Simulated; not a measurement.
System: Al₃GaN₄, space group Pm (No. 6).

The given structure:
```xyz
8
Lattice="5.0434 0.0000 0.0001 0.0000 3.1301 0.0000 -0.0032 0.0000 5.4180" Properties=species:S:1:pos:R:3 pbc="T T T"
Al    2.5223    1.5650    0.9066
Al    0.0019    1.5650    4.5230
Al    0.0044    0.0000    1.7971
Ga    2.5166    0.0000    3.6095
N     0.5585    0.0000    3.6102
N     0.6170    1.5650    0.9057
N     3.1500    1.5650    4.5522
N     3.1419    0.0000    1.7679
```

Displacement pattern for amplitude 1 (x, y, z for each atom, in the order of the cell):
```
atom      x     y      z
 Al1   0.04  0.00   1.00
 Al2   0.50  0.00  -0.03
 Al3  -0.32  0.00  -0.18
 Ga4  -0.14  0.00  -0.51
  N5   0.07  0.00  -0.37
  N6   0.05  0.00   0.29
  N7   0.02  0.00   0.64
  N8   0.12  0.00   0.45
```

How it was computed, with an electronic-structure code: a normal mode of the cell frozen into a crystal at growing amplitude, by plane-wave density functional theory with PAW datasets, free energies less that of the undisturbed cell; scalar-relativistic. Level: PBEsol, no spin polarisation.

- wave cutoff: 420 eV
- k mesh: 6×8×4
- occupations: Gaussian
- smearing width: 0.05 eV
- k shift: (0, 0, 0) (mesh steps)
- start: relaxed

Describe the result: the energy change and force along the mode against mode amplitude. The mode amplitude takes the values −0.120, −0.090, −0.060, −0.030, 0.000, 0.030, 0.060, 0.090, 0.105, 0.120 Å.

The energy rises on both sides of the starting structure, which is therefore the lowest of these points. The energy change is 310.8 meV/cell at mode amplitude −0.120 Å and 316.1 meV/cell at 0.120 Å; the lowest computed point is at mode amplitude 0.000 Å (0.0 meV/cell), and no other minimum shows. The force along the mode falls from 5.1 eV/Å at mode amplitude −0.120 Å to −5.3 eV/Å at 0.120 Å, and changes sign near 0.000 Å. The harmonic force constant k (E = k x²/2 near the start) is 43.6 eV/Å².

```tsv
mode amplitude, largest move (Å)	energy change (meV/cell)	force along the mode (eV/Å)
-0.120	310.8	5.1
-0.090	175.4	3.9
-0.060	78.2	2.6
-0.030	19.6	1.3
0.000	0.0	0.0
0.030	19.6	-1.3
0.060	78.6	-2.6
0.090	177.3	-4.0
0.105	241.7	-4.6
0.120	316.1	-5.3
```

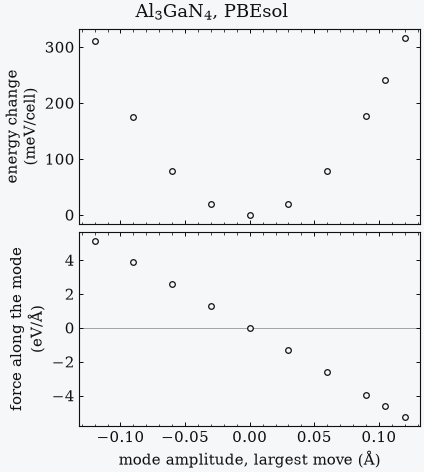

Run times: 10 of the runs behind this (PBEsol single point; inputs of 8 atoms) needed 2.4 to 3.3 s of wall time each (median 2.6 s), on 2 threads of AMD EPYC 9R45 (Zen 5). Launch command: `dft run input.yaml --threads 2 --pin off --max-ram 5120MiB --backend cpu --events-out ev --progress --plain --runs-dir out`. The hosts were shared, so the times are rough. The program was a development build.
